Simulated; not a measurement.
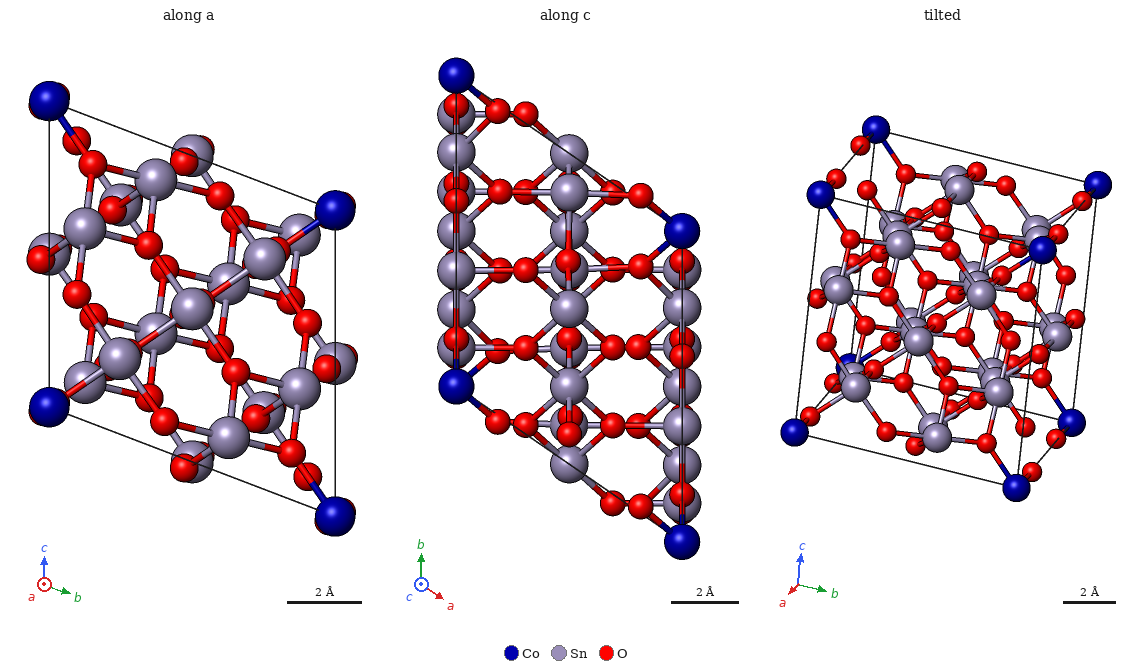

We look at a ball-and-stick model of the crystal along the a axis, along the c axis and slightly off an axis. One simulation cell is framed, with atoms on its boundary repeated.

Summary of the structure:

Its composition is CoSn$_{15}$O$_{32}$. The cell comprises 1 formula unit: 1 Co, 15 Sn, 32 O. Each Co atom is coordinated by six O in a distorted octahedral arrangement at about 1.9 to 2.1 Å. About every Sn there are six O in a distorted octahedral arrangement at about 2.1 to 2.2 Å. The bonds build a three-dimensional framework.

The cell started as a structure listed in the Materials Project, repeated into a supercell with a point defect put in. The atoms were relaxed in a fixed cell with the program, DFT PBE, scalar-relativistic, plane waves, PAW.

A run of the PBE relaxation behind this (48 atoms in its input) took 7.4 min of wall time on 4 threads of Arm Neoverse V1, with a peak memory of 3.3 GiB. The host was shared with other jobs. The program was a development build.
